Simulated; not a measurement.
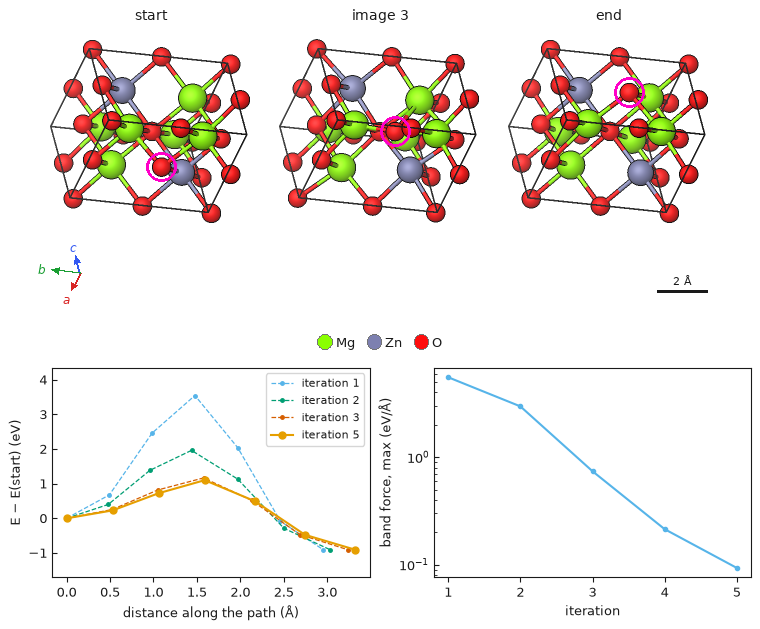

A search for the minimum-energy path of a defect cell of composition Mg$_{6}$Zn$_{2}$O$_{7}$ (cell charge +2) with an O vacancy (15 atoms in the cell) by the nudged elastic band. Images are numbered from 0 (start) to 6 (end). The plot follows the band through its iterations. The picture is a ball-and-stick view of the reduced simulation cell (origin moved), seen from a free direction. The moving atom is ringed, with any periodic copies. Lengths and directions refer to the drawn axes. Bonds to atoms that aren't drawn are left out.

Computed with an electronic-structure code, DFT PBE, scalar-relativistic, plane waves, PAW.

The input:
```yaml
crystal:
  lattice:
    - [-4.2755114024, 4.2755114024, 0.0]
    - [0.0, 4.2755114024, -4.2755114024]
    - [-4.2755114024, 0.0, -4.2755114024]
  atoms:
    - { symbol: Mg, position: [0.4840926643, 0.0159073357, 0.4840926643] }
    - { symbol: Mg, position: [1.0159073357, 0.4840926643, 0.0159073357] }
    - { symbol: Mg, position: [0.4840926643, 0.4840926643, 0.0159073357] }
    - { symbol: Mg, position: [0.0159073357, 0.0159073357, 0.4840926643] }
    - { symbol: Mg, position: [0.4840926643, 0.0159073357, 0.0159073357] }
    - { symbol: Mg, position: [0.0159073357, 0.4840926643, 0.4840926643] }
    - { symbol: Zn, position: [0.0, 0.0, 0.0] }
    - { symbol: Zn, position: [0.5, 0.5, 0.5] }
    - { symbol: O, position: [0.25, 0.75, 0.25] }
    - { symbol: O, position: [0.75, 0.25, 0.75] }
    - { symbol: O, position: [0.25, 0.25, 0.25] }
    - { symbol: O, position: [0.25, 0.75, 0.75] }
    - { symbol: O, position: [0.75, 0.25, 0.25] }
    - { symbol: O, position: [0.25, 0.25, 0.75] }
    - { symbol: O, position: [0.75, 0.75, 0.25] }
total_charge: 2
basis:
  ecutwfc: 420
kpoints:
  mp_grid: { grid: [4, 4, 4] }
hamiltonian:
  xc: pbe
scf:
  occupations: { method: gaussian, width: 0.05 }
output:
  forces: true
neb:
  images: 5
  f_tol: 0.05
  max_iterations: 5
  order_check: false
  final_atoms:
    - { symbol: Mg, position: [0.5, 0.0, 0.5] }
    - { symbol: Mg, position: [1.0, 0.5, 0.0] }
    - { symbol: Mg, position: [0.5149409129, 0.4850590871, -0.0149409129] }
    - { symbol: Mg, position: [-0.0149409129, 0.0149409129, 0.5149409129] }
    - { symbol: Mg, position: [0.5149409129, 0.0149409129, -0.0149409129] }
    - { symbol: Mg, position: [-0.0149409129, 0.4850590871, 0.5149409129] }
    - { symbol: Zn, position: [-0.0110111922, 0.0110111922, -0.0110111922] }
    - { symbol: Zn, position: [0.5110111922, 0.4889888078, 0.5110111922] }
    - { symbol: O, position: [-0.25, 0.75, 0.75] }
    - { symbol: O, position: [0.75, 0.25, 0.75] }
    - { symbol: O, position: [0.25, 0.25, 0.25] }
    - { symbol: O, position: [0.25, 0.75, 0.75] }
    - { symbol: O, position: [0.75, 0.25, 0.25] }
    - { symbol: O, position: [0.25, 0.25, 0.75] }
    - { symbol: O, position: [0.75, 0.75, 0.25] }
  climbing: immediate
```

Run as
```bash
dft run input.yaml --threads 4 --pin off --max-ram 9216MiB --backend cpu --events-out ev --progress --plain --runs-dir out
```

Question: Judge this run.

Answer: The result isn't final. The band hadn't converged when the run stopped after 5 iterations. The largest component of the band force went from 5.5 to 0.093 eV/Å. The barrier read from it is provisional: over the last two iterations the highest image moved from 1.17 eV to 1.10 eV. The first iteration put the highest image at 3.54 eV. Forward barrier 1.10 eV, backward barrier 2.01 eV, with image 3 at the top; the reaction energy is −0.91 eV.

Limits of the set-up: the periodic images lie only 6.0 Å apart, so the values are limited by the cell's size; the cell is charged, on a uniform background, and energies carry no finite-size correction.

The PBE path search behind this (15 atoms in its input) lasted 7.1 min of wall time on 4 threads of Arm Neoverse V1, with a peak memory of 2 GiB. The host was shared with other jobs. The program was a development build.
